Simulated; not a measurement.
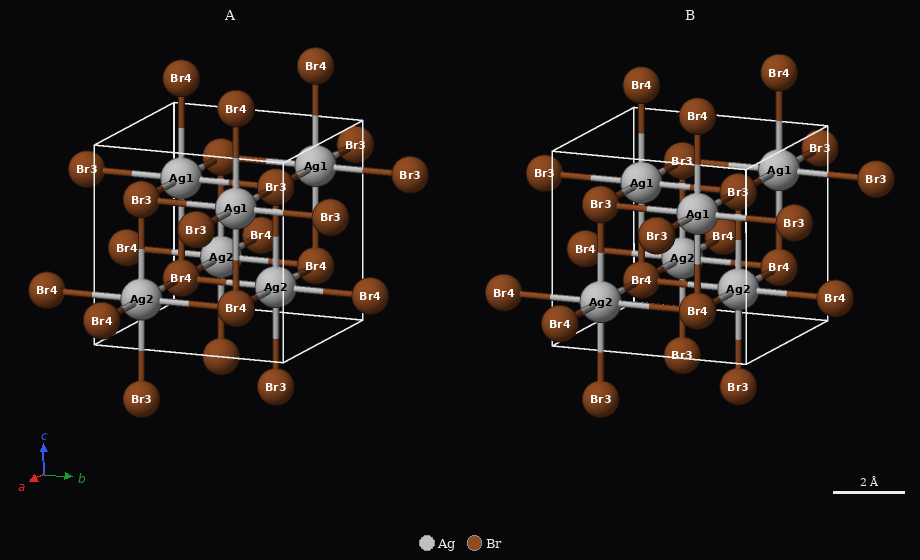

Two geometries of a crystal of AgBr (built on the database structure type) at its r2SCAN-relaxed geometry: one is the relaxed structure, the other was perturbed away from it. A ball-and-stick model of the conventional cell (2 times the calculation's cell), seen slightly off an axis. Lengths and directions refer to the drawn axes.

Level of theory: DFT, r2SCAN, plane waves, PAW. (plane-wave cutoff 500 eV; k-point mesh 6 × 6 × 4; occupations fixed; no spin polarisation)

Which is the distorted one, and what does the distortion cost?

Answer. Structure B is the perturbed one. The cell is strained by −2.5 % along c and +2.5 % across it (volume +2.5 %). The atoms and the free axis were relaxed with r2SCAN under that strain, and this is a single point on that geometry. Some distances before and after: Ag–Br 2.893 → 2.820 to 2.967 Å. The space group (tolerance 0.01 Å) goes from Fm-3m (No. 225) to I4/mmm (No. 139). The energy rises by 5.5 meV per atom. The pressure goes from 0.0 to −0.9 GPa. The principal stresses (compression positive) are 0.0 GPa along c and −1.3 GPa across it. The forces stay under 0.01 eV/Å. The band gap goes from 1.29 to 1.16 eV.

Run times: of two timed runs behind this (r2SCAN single point; inputs of 4 atoms), the shorter took 6.2 s of wall time and the longer 6.5 s, on 4 threads of Arm Neoverse V2. Launch command: `dft run input.yaml --threads 4 --pin off --max-ram 4608MiB --backend cpu --events-out ev --progress --plain --runs-dir out`. The hosts were shared, so the times are rough. The program was a development build.
